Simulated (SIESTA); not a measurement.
# A series of single points on MnF₂

System: MnF₂ (P4₂/mnm, 6 atoms in the cell).
Method: Kohn-Sham DFT of a periodic cell, LDA, PseudoDojo 0.4 standard, converted to PSML, spin-polarised (SIESTA 5.4.2).

The 7 runs differ only in the geometry, by an even scaling of the cell at fixed fractional positions. The structure derives from an entry of the Crystallography Open Database.

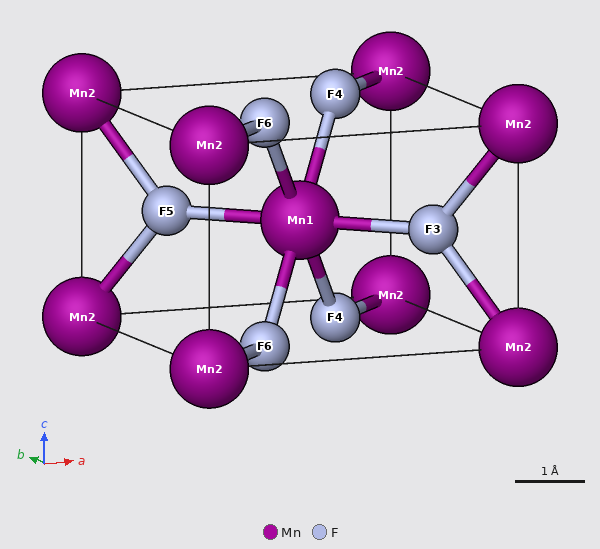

Figure 1. The structure of run 4 (ball-and-stick view of the cell of the calculation, seen slightly off an axis; atoms are numbered from 1 in the order of the input). An atom can appear more than once, as a periodic image.

## Input of run 4
```
SystemName                      MnF2
SystemLabel                     MnF2
NumberOfSpecies                 2
NumberOfAtoms                   6
%block ChemicalSpeciesLabel
  1  25 Mn
  2   9 F
%endblock ChemicalSpeciesLabel

LatticeConstant                 1.0 Ang
%block LatticeVectors
     4.8738000000     0.0000000000     0.0000000000
     0.0000000000     4.8738000000     0.0000000000
     0.0000000000     0.0000000000     3.3107000000
%endblock LatticeVectors
AtomicCoordinatesFormat         Fractional
%block AtomicCoordinatesAndAtomicSpecies
     0.5000000000     0.5000000000     0.5000000000  1  Mn
     0.0000000000     0.0000000000     0.0000000000  1  Mn
     0.8053000000     0.1947000000     0.5000000000  2  F
     0.6947000000     0.6947000000     0.0000000000  2  F
     0.1947000000     0.8053000000     0.5000000000  2  F
     0.3053000000     0.3053000000     0.0000000000  2  F
%endblock AtomicCoordinatesAndAtomicSpecies

%block kgrid.MonkhorstPack
    4   0   0  0.0
    0   4   0  0.0
    0   0   6  0.0
%endblock kgrid.MonkhorstPack
XC.Functional                   LDA
XC.Authors                      PW92
PAO.BasisSize                   DZP
PAO.EnergyShift                 0.003 Ry
Mesh.Cutoff                     800 Ry
Spin                            polarized
%block DM.InitSpin
    1   4.000
    2   4.000
    3   0.000
    4   0.000
    5   0.000
    6   0.000
%endblock DM.InitSpin
OccupationFunction              FD
ElectronicTemperature           0.05 eV
MaxSCFIterations                200
SCF.MustConverge                false
SCF.Mixer.Method                Pulay
SCF.Mixer.Weight                0.1
SCF.Mixer.History               10
SCF.DM.Tolerance                5.0e-05
SCF.H.Tolerance                 1.0e-03 eV
WriteForces                     true
Charge.Mulliken                 end
%block PAO.Basis
  Mn 5
  n=3 0 2
    2.743 0.000
  n=4 0 2
    7.580 0.000
  n=3 1 2
    3.076 0.000
  n=4 1 1
    7.580
  n=3 2 2
    5.088 0.000
%endblock PAO.Basis
```

Command:
```bash
siesta MnF2.fdf > MnF2.out 2>&1
```

Lattice vectors (Å) and fractional positions of run 4:
```
   4.873800    0.000000    0.000000
   0.000000    4.873800    0.000000
   0.000000    0.000000    3.310700
Mn  0.500000  0.500000  0.500000
Mn  0.000000  0.000000  0.000000
F   0.805300  0.194700  0.500000
F   0.694700  0.694700  0.000000
F   0.194700  0.805300  0.500000
F   0.305300  0.305300  0.000000
```

Run 5 differs from it as follows:
```diff
-     4.8738000000     0.0000000000     0.0000000000
-     0.0000000000     4.8738000000     0.0000000000
-     0.0000000000     0.0000000000     3.3107000000
+     4.9060777619     0.0000000000     0.0000000000
+     0.0000000000     4.9060777619     0.0000000000
+     0.0000000000     0.0000000000     3.3326258045
```

## Results, with one run withheld

| run | volume per atom (Å³) | free energy per atom, from the lowest run given (meV) | pressure (GPa) | gap on the mesh (eV) |
| --- | --- | --- | --- | --- |
| 1 | 12.321 | 0.00 | 1.07 | 1.00 |
| 2 | 12.583 | 0.34 | −1.43 | 1.04 |
| 3 | 12.845 | 4.56 | −3.68 | 1.08 |
| 4 | 13.107 | 12.24 | −5.67 | 1.12 |
| 5 | 13.369 | ? | ? | ? |
| 6 | 13.631 | 36.45 | −8.98 | 1.19 |
| 7 | 13.893 | 52.32 | −10.39 | 1.23 |

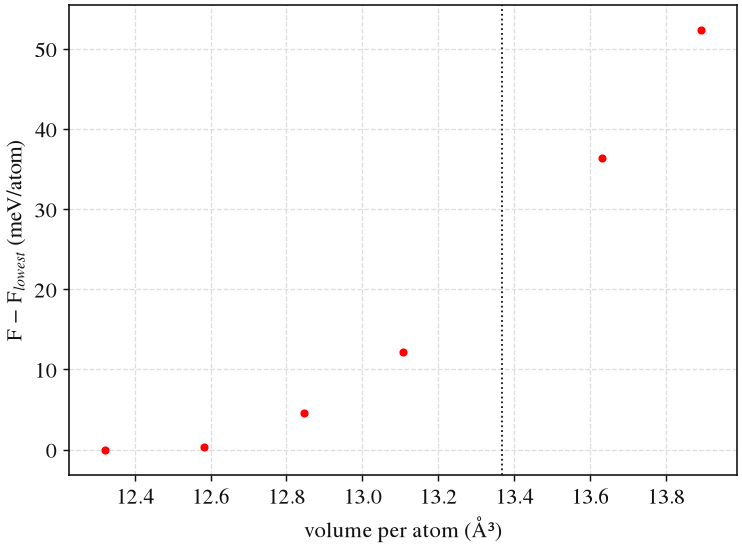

Figure 2. Free energy per atom of the runs given; the dotted line marks run 5.

Fit the runs given and predict run 5.

A cubic polynomial in V^(−2/3) (the Birch–Murnaghan form), fitted to the 6 runs given, misses them by under 0.01 meV per atom. With x = V^(−2/3) − 0.18047 Å⁻², it reads F = 10.083 − 3525.1 x + 2.9416e+05 x² + 5.4912e+05 x³ (meV per atom). At run 5 it gives 22.98 meV per atom, and the run itself gives 23.00. The slope of the fit gives a pressure −dF/dV of −7.43 GPa there, and the run prints −7.43 GPa. The fit has its minimum at 12.430 Å³ per atom, where V d²F/dV² gives 121 GPa. Cell shape and fractional positions are held, so this is the stiffness under even scaling; the relaxed bulk modulus wasn't computed. The gap on the mesh goes, without turning, from 1.00 eV in run 1 to 1.23 eV in run 7; run 5 has 1.16 eV. These are gaps of this functional on this mesh, which can miss the band edges; they aren't the measured gap.

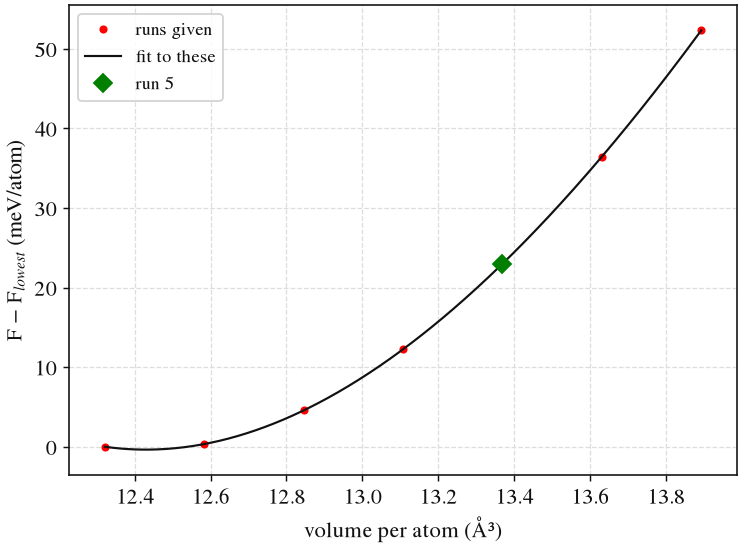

Figure 3. The fit and the withheld run.

## Some lines of the output (run 5)
```
[...]
outcell: Cell volume (Ang**3)        :     80.2150
stepf: Fermi-Dirac step function
siesta: Etot    =     -8594.110259
siesta: FreeEng =     -8594.113062
        iscf     Eharris(eV)        E_KS(eV)     FreeEng(eV)     dDmax    Ef(eV) dHmax(eV)
siesta: E_KS(eV) =            -8598.2137
siesta: E_KS - E_eggbox =     -8598.2137
siesta: Etot    =     -8598.213730
siesta: FreeEng =     -8598.213731
siesta:         Fermi =      -4.237092
siesta: Cell volume =         80.214967 Ang**3
    Orbital volume contribution        =           2.736146 eV
```

Notes: Points of doubt noted for this run: mulliken charges mean little with such far-reaching orbitals. Semilocal DFT without U tends to delocalise the d electrons of such compounds and to underestimate the gap. With a small basis of atomic orbitals these values can differ much from converged plane-wave results.

Timing: 7 timed runs behind this (LDA single point; inputs of 6 atoms) needed 82 s to 1.7 min of wall time each (median 88 s), on one thread of Arm Neoverse V1. The hosts were shared with other jobs.
